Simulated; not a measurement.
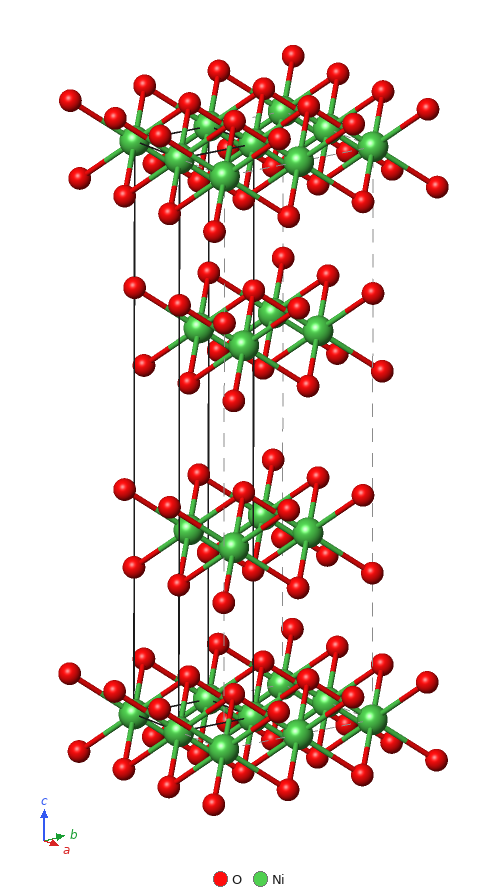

Drawn in the ball-and-stick manner and seen slightly off an axis. 2×2×1 cells are drawn; the solid outline is the drawn cell (a repeat of the simulation cell). Some neighbours outside the box are added.

- Composition: NiO₂.
- Strictly the space group is C2/m (No. 12, within 0.01 Å). It is a distorted form of a rhombohedral (trigonal R) structure, space group R-3m (No. 166) within 0.25 Å: cadmium chloride (CdCl₂) type.
- The cell has 9 atoms, namely 3 Ni, 6 O.
- O is coordinated by three Ni in a trigonal pyramidal arrangement. The coordination shell of Ni holds six O in an octahedral arrangement.
- The contacts within bonding distance build NiO2 layers parallel to (001).

Its origin is a structure as deposited in the Crystallography Open Database. Earlier steps of the study may have refined or changed the cell and positions. It went into a calculation with the program.

At this level of theory the cell isn't at rest (stretched, at -4 GPa and forces up to 1.3 eV/Å), so its distances can differ from those at equilibrium, the more so the softer the solid.

The run behind this (3 atoms in its input) took 11 s of wall time on 2 threads of Arm Neoverse V2, with a peak memory of 0.47 GiB. Launch command: `dft run input.yaml --threads 2 --pin off --max-ram 5120MiB --backend cpu --events-out ev --progress --plain --runs-dir out`. The host was shared, and the program was a development build.
